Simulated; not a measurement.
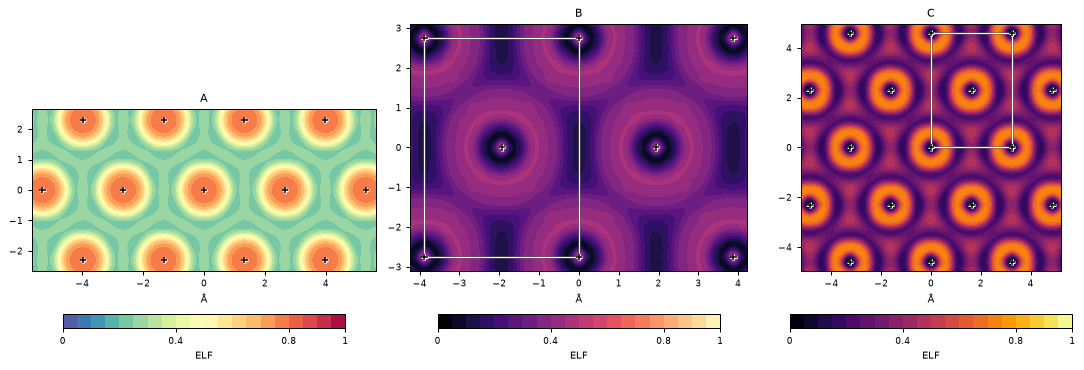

The ELF of 3 systems, each on a plane through atoms (crosses mark nuclei in the plane).

Computed with an electronic-structure code, DFT LDA, scalar-relativistic, plane waves, PAW.

System 1: Ta, the (011̄) plane of the conventional cell. Space group Im-3m; computed without spin polarisation.

```
Ta
1.0
     3.25287    0.00000    0.00000
     0.00000    3.25287    0.00000
     0.00000    0.00000    3.25287
Ta
2
Direct
  0.00000 0.00000 0.00000
  0.50000 0.50000 0.50000
```

System 2: Rh, the (111) plane of the conventional cell. Space group Fm-3m; computed without spin polarisation.

```
Rh
1.0
     3.75369    0.00000    0.00000
     0.00000    3.75369    0.00000
     0.00000    0.00000    3.75369
Rh
4
Cartesian
  0.0000 0.0000 0.0000
  1.8768 1.8768 0.0000
  1.8768 0.0000 1.8768
  0.0000 1.8768 1.8768
```

System 3: Bi, the (110) plane of the conventional cell. Space group Im-3m; a cell that goes back to a database of computed crystals (as listed there, or changed since), not necessarily the ambient phase; computed without spin polarisation.

```
Bi
1.0
     3.88228    0.00000    0.00000
     0.00000    3.88228    0.00000
     0.00000    0.00000    3.88228
Bi
2
Direct
  0.00000 0.00000 0.00000
  0.50000 0.50000 0.50000
```

### Match each panel to its system.

Panel A is system 2, Rh: the plane holds Rh. Rh–Rh (2.65 Å): the ELF is about 0.30 at the midpoint; no localised pair shows between them. Panel B is system 3, Bi: the plane holds Bi. Bi–Bi (3.36 Å): the ELF is about 0.30 at the midpoint. Panel C is system 1, Ta: the plane holds Ta. Ta–Ta (2.82 Å): the ELF is about 0.30 at the midpoint; no shared electron pair shows on this line.

Wall time of the runs: LDA cell relaxation (2 runs), 8.7 to 16 s each; LDA single point, 21 s. They ran on one thread of various Arm Neoverse and Intel Xeon processors. Launch command: `dft run input.yaml --threads 1 --pin off --max-ram 2560MiB --backend cpu --events-out ev --progress --plain --runs-dir out`. Each time covers all that its run computed. The hosts were shared, so the times are rough. The program was a development build.
